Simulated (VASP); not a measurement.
Efg calculation, with input and output: CClF3 (part 1 of 2)

- system: CClF3 (10 atoms in the cell)
- method: Kohn-Sham DFT of a periodic cell, PBEsol, VASP PAW PBE potentials, recommended, no spin polarisation (VASP 6.6.1)

The structure derives from a Materials Project entry.

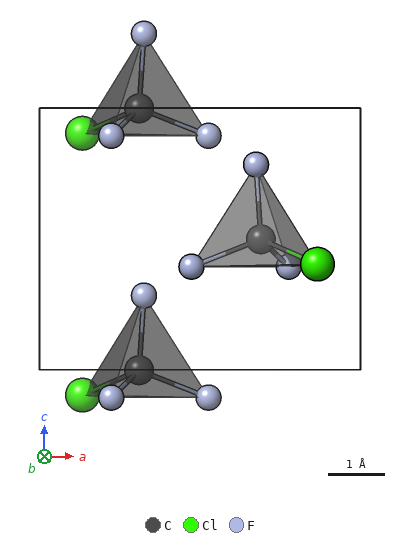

**Figure 1.** The input geometry (polyhedral view of the cell of the calculation, along the b axis; polyhedra are completed across the faces of the cell).

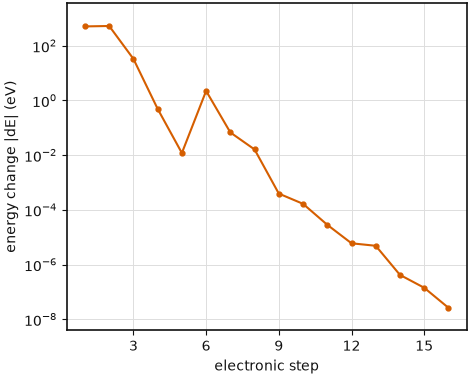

**Figure 2.** Convergence of the self-consistent field: energy change |dE| against the electronic step. It takes 16 electronic steps. The density is held fixed in the first few steps, and dE rises again when its update begins.

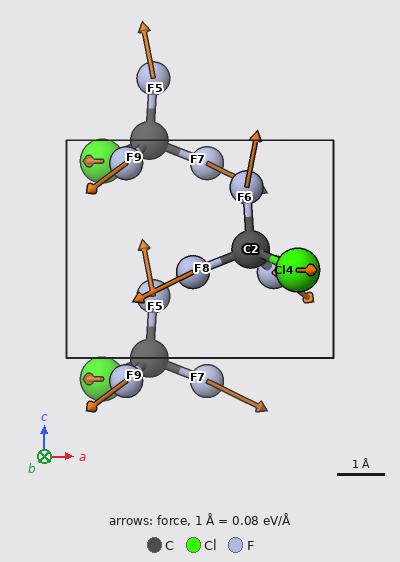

**Figure 3.** Forces on the atoms as orange arrows (ball-and-stick view of the cell of the calculation, along the b axis; atoms are numbered from 1 in the order of the input); the smallest are left out. The largest act on F7, F8, F9, F10 (0.12 eV/Å); F5, F6 (0.10 eV/Å); Cl3, Cl4 (0.06 eV/Å). The geometry is not a stationary point of this energy.

These pictures come from the run below.

## INCAR
```
SYSTEM = CClF3
PREC = Accurate ; ENCUT = 520
EDIFF = 1E-7 ; ISMEAR = -1
SIGMA = 0.02 ; LREAL = .False.
LASPH = .True. ; NELM = 80
ALGO = Normal ; ISIF = 2
LWAVE = .False. ; LCHARG = .False.
GGA = PS ; LEFG = .True.
```

## KPOINTS
```
regular mesh
0
Gamma
  4 4 5
  0 0 0
```

## POSCAR
```
CClF3
1.0
    3.5860080500     -4.7762632100      0.0000000000
    3.5860080500      4.7762632100      0.0000000000
    0.0000000000      0.0000000000      4.6791897900
C Cl F
2 2 6
Direct
    0.3103661200      0.6896338800      0.9986446100
    0.6896338800      0.3103661200      0.4986446100
    0.1339337800      0.8660662200      0.9037435900
    0.8660662200      0.1339337800      0.4037435900
    0.3254188000      0.6745812000      0.2837098500
    0.6745812000      0.3254188000      0.7837098500
    0.5265447000      0.7764149800      0.8942009800
    0.4734553000      0.2235850200      0.3942009800
    0.2235850200      0.4734553000      0.8942009800
    0.7764149800      0.5265447000      0.3942009800
```

Launched with:
```bash
cat potpaw_PBE.64/C/POTCAR potpaw_PBE.64/Cl/POTCAR potpaw_PBE.64/F/POTCAR > POTCAR
mpirun -np 1 vasp_std > vasp.out
```

## OSZICAR
```
N       E                     dE             d eps       ncg     rms          rms(c)
DAV:   1     0.509809302275E+03    0.50981E+03   -0.34784E+04  1604   0.155E+03
DAV:   2    -0.180993374815E+02   -0.52791E+03   -0.51635E+03  2044   0.363E+02
DAV:   3    -0.512029784898E+02   -0.33104E+02   -0.32971E+02  1848   0.102E+02
DAV:   4    -0.516958448654E+02   -0.49287E+00   -0.49178E+00  1880   0.135E+01
DAV:   5    -0.517078273301E+02   -0.11982E-01   -0.11976E-01  1858   0.201E+00    0.172E+01
DAV:   6    -0.494763398182E+02    0.22315E+01   -0.87125E+00  1848   0.182E+01    0.106E+01
DAV:   7    -0.494086104020E+02    0.67729E-01   -0.78208E-01  1842   0.528E+00    0.501E+00
DAV:   8    -0.493924544886E+02    0.16156E-01   -0.76946E-02  1864   0.203E+00    0.900E-01
DAV:   9    -0.493928484262E+02   -0.39394E-03   -0.12549E-02  1842   0.740E-01    0.224E-01
DAV:  10    -0.493926820592E+02    0.16637E-03   -0.17225E-03  1848   0.282E-01    0.893E-02
DAV:  11    -0.493927105509E+02   -0.28492E-04   -0.24835E-04  1842   0.102E-01    0.400E-02
DAV:  12    -0.493927165528E+02   -0.60019E-05   -0.29215E-05  1848   0.304E-02    0.917E-03
DAV:  13    -0.493927214207E+02   -0.48678E-05   -0.53223E-06  1842   0.144E-02    0.325E-03
DAV:  14    -0.493927218401E+02   -0.41947E-06   -0.50961E-07  1688   0.444E-03    0.230E-03
DAV:  15    -0.493927219822E+02   -0.14210E-06   -0.12167E-07  1170   0.305E-03    0.689E-04
DAV:  16    -0.493927220086E+02   -0.26334E-07   -0.31418E-08  1176   0.105E-03
   1 F= -.49392722E+02 E0= -.49392722E+02  d E =-.359644E-12
```

## Parts of OUTCAR
```
SYSTEM = CClF3
   PREC = Accurate
   ENCUT = 520
   EDIFF = 1E-7
   ISMEAR = -1
   LREAL = .False.
   LASPH = .True.
   NELM = 80
   ISIF = 2
   GGA = PS

 ion  position               nearest neighbor table
   1  0.310  0.690  0.999-   5 1.34   7 1.34   9 1.34   3 1.74
   2  0.690  0.310  0.499-   6 1.34   8 1.34  10 1.34   4 1.74
   3  0.134  0.866  0.904-   1 1.74
   4  0.866  0.134  0.404-   2 1.74
   5  0.325  0.675  0.284-   1 1.34
   6  0.675  0.325  0.784-   2 1.34
   7  0.527  0.776  0.894-   1 1.34
   8  0.473  0.224  0.394-   2 1.34
   9  0.224  0.473  0.894-   1 1.34
  10  0.776  0.527  0.394-   2 1.34

  LATTYP: Found a base centered orthorhombic cell.
 ALAT       =     7.1720161000
 B/A-ratio  =     1.3319164774
 C/A-ratio  =     0.6524232133

  Lattice vectors:

 A1 = (   3.5860080500,  -4.7762632100,   0.0000000000)
 A2 = (   3.5860080500,   4.7762632100,   0.0000000000)
 A3 = (   0.0000000000,   0.0000000000,   4.6791897900)

Analysis of symmetry for initial positions (statically):
=====================================================================
 Subroutine PRICEL returns:
 Original cell was already a primitive cell.

 Routine SETGRP: Setting up the symmetry group for a
 base centered orthorhombic supercell.

 Subroutine GETGRP returns: Found  4 space group operations
 (whereof  2 operations were pure point group operations)
 out of a pool of  8 trial point group operations.

The static configuration has the point symmetry C_1h.
 The point group associated with its full space group is C_2v.

Analysis of symmetry for dynamics (positions and initial velocities):
=====================================================================
 Subroutine PRICEL returns:
 Original cell was already a primitive cell.

 Routine SETGRP: Setting up the symmetry group for a
 base centered orthorhombic supercell.

 Subroutine GETGRP returns: Found  4 space group operations
 (whereof  2 operations were pure point group operations)
 out of a pool of  8 trial point group operations.

The dynamic configuration has the point symmetry C_1h.
 The point group associated with its full space group is C_2v.

 Subroutine INISYM returns: Found  4 space group operations
 (whereof  2 operations are pure point group operations),
 and found     1 'primitive' translations

----------------------------------------------------------------------------------------

                                     Primitive cell

  volume of cell :     160.2877

  direct lattice vectors                    reciprocal lattice vectors
     3.586008050 -4.776263210  0.000000000     0.139430808 -0.104684348  0.000000000
     3.586008050  4.776263210  0.000000000     0.139430808  0.104684348  0.000000000
     0.000000000  0.000000000  4.679189790     0.000000000  0.000000000  0.213712212

  length of vectors
     5.972616176  5.972616176  4.679189790     0.174355278  0.174355278  0.213712212

  position of ions in fractional coordinates (direct lattice)
     0.310366120  0.689633880  0.998644610
     0.689633880  0.310366120  0.498644610
     0.133933780  0.866066220  0.903743590
     0.866066220  0.133933780  0.403743590
     0.325418800  0.674581200  0.283709850
     0.674581200  0.325418800  0.783709850
     0.526544700  0.776414980  0.894200980
     0.473455300  0.223585020  0.394200980
     0.223585020  0.473455300  0.894200980
     0.776414980  0.526544700  0.394200980

  ion indices of the primitive-cell ions
   primitive index   ion index
                 1           1
                 2           2
                 3           3
                 4           4
                 5           5
                 6           6
                 7           7
                 8           8
                 9           9
                10          10

----------------------------------------------------------------------------------------

 KPOINTS: regular mesh

Automatic generation of k-mesh.
 Grid dimensions read from file:
 generate k-points for:    4    4    5

 Generating k-lattice:

  Cartesian coordinates                     Fractional coordinates (reciprocal lattice)
     0.034857702 -0.026171087  0.000000000     0.250000000  0.000000000  0.000000000
     0.034857702  0.026171087  0.000000000     0.000000000  0.250000000  0.000000000
     0.000000000  0.000000000  0.042742442     0.000000000  0.000000000  0.200000000

  Length of vectors
     0.043588819  0.043588819  0.042742442

  Shift w.r.t. Gamma in fractional coordinates (k-lattice)
     0.000000000  0.000000000  0.000000000

 Subroutine IBZKPT returns following result:
 ===========================================

 Found     21 irreducible k-points:

 Following reciprocal coordinates:
            Coordinates               Weight
  0.000000  0.000000  0.000000      1.000000
  0.250000  0.000000  0.000000      4.000000
  0.500000  0.000000  0.000000      2.000000
  0.250000  0.250000  0.000000      2.000000
  0.500000  0.250000  0.000000      4.000000
 -0.250000  0.250000  0.000000      2.000000
  0.500000  0.500000  0.000000      1.000000
  0.000000  0.000000  0.200000      2.000000
  0.250000  0.000000  0.200000      8.000000
  0.500000  0.000000  0.200000      4.000000
  0.250000  0.250000  0.200000      4.000000
  0.500000  0.250000  0.200000      8.000000
 -0.250000  0.250000  0.200000      4.000000
  0.500000  0.500000  0.200000      2.000000
  0.000000  0.000000  0.400000      2.000000
  0.250000  0.000000  0.400000      8.000000
  0.500000  0.000000  0.400000      4.000000
  0.250000  0.250000  0.400000      4.000000
  0.500000  0.250000  0.400000      8.000000
 -0.250000  0.250000  0.400000      4.000000
  0.500000  0.500000  0.400000      2.000000
   k-points           NKPTS =     21   k-points in BZ     NKDIM =     21   number of bands    NBANDS=     38
   number of dos      NEDOS =    301   number of ions     NIONS =     10
   total plane-waves  NPLWV =  82944
   dimension x,y,z NGX =    48 NGY =   48 NGZ =   36
   dimension x,y,z NGXF=    96 NGYF=   96 NGZF=   72
   ions per type =               2   2   6
   NGX,Y,Z   is equivalent  to a cutoff of  13.36, 13.36, 12.79 a.u.
   NGXF,Y,Z  is equivalent  to a cutoff of  26.72, 26.72, 25.58 a.u.
 SYSTEM =  CClF3
   PREC   = accura    normal or accurate (medium, high low for compatibility)
   ISTART =      0    job   : 0-new  1-cont  2-samecut
   ICHARG =      2    charge: 1-file 2-atom 10-const
   ISPIN  =      1    spin polarized calculation?
   LNONCOLLINEAR =      F non collinear calculations
   LSORBIT =      F    spin-orbit coupling
   LASPH  =      T    aspherical Exc in radial PAW
   ENCUT  =  520.0 eV  38.22 Ry    6.18 a.u.  11.11 11.11  8.70*2*pi/ulx,y,z
   NELM   =     80;   NELMIN=  2; NELMDL= -5     # of ELM steps
   EDIFF  = 0.1E-06   stopping-criterion for ELM
   LREAL  =      F    real-space projection
   EDIFFG = 0.1E-05   stopping-criterion for IOM
   NSW    =      0    number of steps for IOM
   IBRION =     -1    ionic relax: 0-MD 1-quasi-New 2-CG
   NFREE  =      0    steps in history (QN), initial steepest desc. (CG)
   ISIF   =      2    stress and relaxation
   ISYM   =      2    0-nonsym 1-usesym 2-fastsym
   POTIM  = 0.5000    time-step for ionic-motion
   TEBEG  =    0.0;   TEEND  =   0.0 temperature during run
   PSTRESS=    0.0 pullay stress
   NELECT =      64.0000    total number of electrons
   NUPDOWN=      -1.0000    fix difference up-down
   EMIN   =  10.00;   EMAX   =-10.00  energy-range for DOS
   EFERMI =   0.00;   METHOD = LEGACY
   ISMEAR =    -1;   SIGMA  =   0.02  broadening in eV -4-tet -1-fermi 0-gaus
   EFERMI_NEDOS =   21; number of points for ismear=-14 and -15
   IALGO  =     38    algorithm
   IMIX   =      4    mixing-type and parameters
     AMIX     =   0.40;   BMIX     =  1.00
     AMIX_MAG =   1.60;   BMIX_MAG =  1.00
  volume/ion in A,a.u.               =      16.03       108.17
  Fermi-wavevector in a.u.,A,eV,Ry     =   1.205502  2.278069 19.772478  1.453236
  Thomas-Fermi vector in A             =   2.341197
   LORBIT       =      0    0 simple, 1 ext, 2 COOP (PROOUT), +10 PAW based schemes
   GGA     = PS    functional components
   LHFCALC =     F    Hartree Fock is set to
   AEXX    =    0.0000 exact exchange contribution
   IVDW    =     0    specifies the selected vdW correction
   LEPSILON=     F    determine dielectric tensor
   LRPA    =     F    only Hartree local field effects (RPA)
 non-spin polarized calculation
  energy-cutoff  :      520.00
  volume of cell :      160.29
 maximum number of plane-waves:      4340
 NGX is ok and might be reduce to    48
   NGX = 23   NGY = 23   NGZ = 17

 number of electron      64.0000007 magnetization

 Free energy of the ion-electron system (eV)
  ---------------------------------------------------
  ext. energy  EPLUGINS =         0.00000000
  ---------------------------------------------------
  free energy    TOTEN  =       -49.39272201 eV

  energy without entropy =      -49.39272201  energy(sigma->0) =      -49.39272201

 E-fermi :  -1.8277     XC(G=0):  -8.1743     alpha+bet : -6.0149

 val. band max:       -2.3629113268   @ k =   0.5000   0.5000   0.0000
 cond. band min:       4.3693012479   @ k =   0.0000   0.0000   0.0000
 fundamental gap:      6.7322125747
 Fermi energy:        -1.8276743729
```

The VASP run behind this (10 atoms in its input) took 67 s on one MPI rank of Intel Xeon 6975P-C (Granite Rapids). The host was shared with other jobs, which can slow a run.
